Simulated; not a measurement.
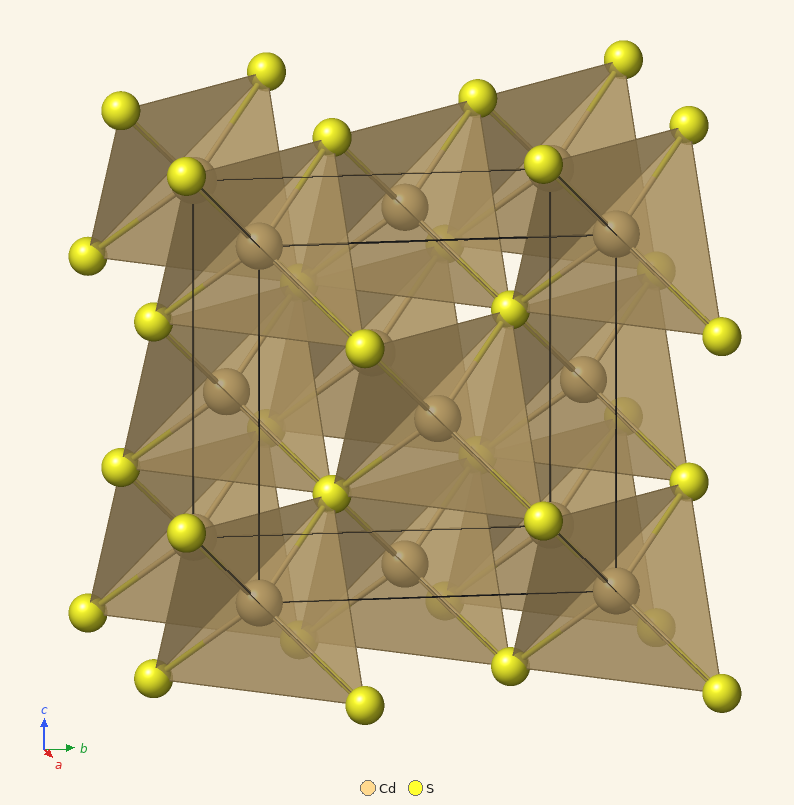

An orthographic polyhedral view of the structure, slightly off an axis. The edges of the conventional unit cell are marked. A few atoms beyond the faces are included.

CdS, zinc blende (sphalerite type), space group F-43m (No. 216), a = 5.926 Å, b = 5.926 Å, c = 5.926 Å, α = 90.00°, β = 90.00°, γ = 90.00°. The structure was taken from a structure as deposited in the Crystallography Open Database. Earlier steps of the study may have refined or changed the cell and positions. It was run through an electronic-structure code as a DFT input.

This one geometry was computed with an electronic-structure code (DFT, plane waves, PAW) at four levels of theory: PBE with spin-orbit coupling, LDA, PBE and r2SCAN.

Q: Which level gives the highest pressure at this volume, and what does that say about its equilibrium volume?

A: Highest: PBE with spin-orbit coupling (0.0 GPa) and PBE (0.0 GPa), which points to the largest equilibrium volume. Lowest, with the smallest volume: LDA (-4.9 GPa). Levels within 0.5 GPa of each other can't be told apart.

Q: How does the band gap change with the level of theory?

A: LDA: a gap of 0.76 eV, direct; PBE with spin-orbit coupling: a gap of 1.03 eV, direct; PBE: a gap of 1.04 eV, direct; r2SCAN: a gap of 1.49 eV, direct.

Q: Collect the results in a table.

A:
| level | cutoff (eV) | k-mesh of the run's cell | gap (eV) | pressure (GPa) |
| --- | --- | --- | --- | --- |
| PBE with spin-orbit coupling | 420 | 8×8×8 | 1.03 | 0.0 |
| LDA | 420 | 8×8×8 | 0.76 | -4.9 |
| PBE | 420 | 8×8×8 | 1.04 | 0.0 |
| r2SCAN | 500 | 8×8×8 | 1.49 | -1.4 |

Gaps are taken on the k-mesh, the band path or extra points of each run.

Wall time of the runs with 2 atoms in the input: PBE single point, 20 s; PBE single point with spin-orbit coupling, 20 s; LDA single point, 21 s; r2SCAN single point, 32 s. They ran on one thread of Arm Neoverse V2. Launch command: `dft run input.yaml --threads 1 --pin off --max-ram 2560MiB --backend cpu --events-out ev --progress --plain --runs-dir out`. The times give a sense of scale, and aren't a controlled comparison. The hosts were shared, and the program was a development build.
